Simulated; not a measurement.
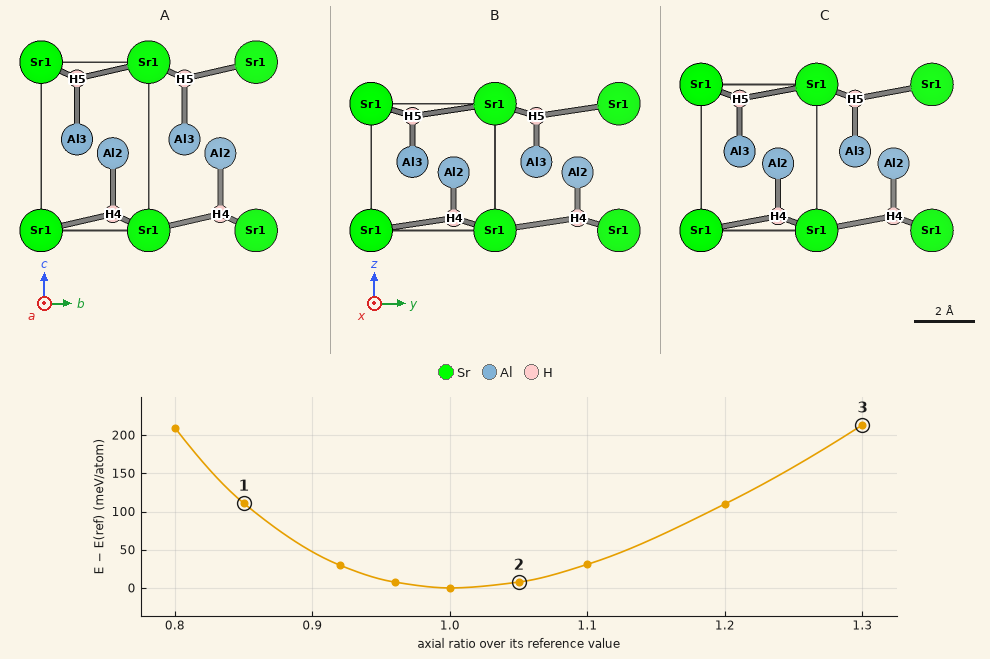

Energy scan for a crystal of SrAl$_{2}$H$_{2}$ (P-3m1), in which the ratio of the cell's length along z to its lengths across, counted as 1 for the reference, is changed at fixed volume (a c/a path), with the atoms kept at their fractional coordinates. x, y and z are the Cartesian axes of the input. The frames are shuffled; the numbered points of the plot belong to them. A ball-and-stick model of the cell of the calculation, repeated 2 × 2 × 1 with one cell outlined, seen along the a axis.

These are results of DFT PBEsol, scalar-relativistic, plane waves, PAW, not measurements. Set-up: plane-wave cutoff 420 eV; k-point mesh 12 × 12 × 12; occupations gaussian; smearing width 0.15 eV; no spin polarisation. Energies (free energies at the smearing named) are counted from the cell as listed in its source, which wasn't relaxed.

### Which frame belongs to which numbered point?

Point 1 is frame B (the relative ratio 0.85, 111.0 meV/atom); 2 is frame C (the relative ratio 1.05, 7.6 meV/atom); 3 is frame A (the relative ratio 1.30, 213.2 meV/atom). Of the computed points the lowest is at the relative ratio 1.00, 0.0 meV/atom. The end points stand at 209.6 meV/atom (0.80) and 213.2 meV/atom (1.30). The unrelaxed reference is under a pressure of −1.3 GPa. The distortion keeps the space group P-3m1. At the relative ratio 1.30 the cell of the drawing goes a 4.525 → 4.146 Å, b 4.525 → 4.146 Å, c 4.721 → 5.624 Å.

Cost: 9 of the runs behind this (PBEsol single point; inputs of 5 atoms) took 11 to 16 s of wall time each (median 12 s), on one thread of Arm Neoverse V2. Launch command: `dft run input.yaml --threads 1 --pin off --max-ram 2560MiB --backend cpu --events-out ev --progress --plain --runs-dir out`. The hosts were shared, and the program was a development build.
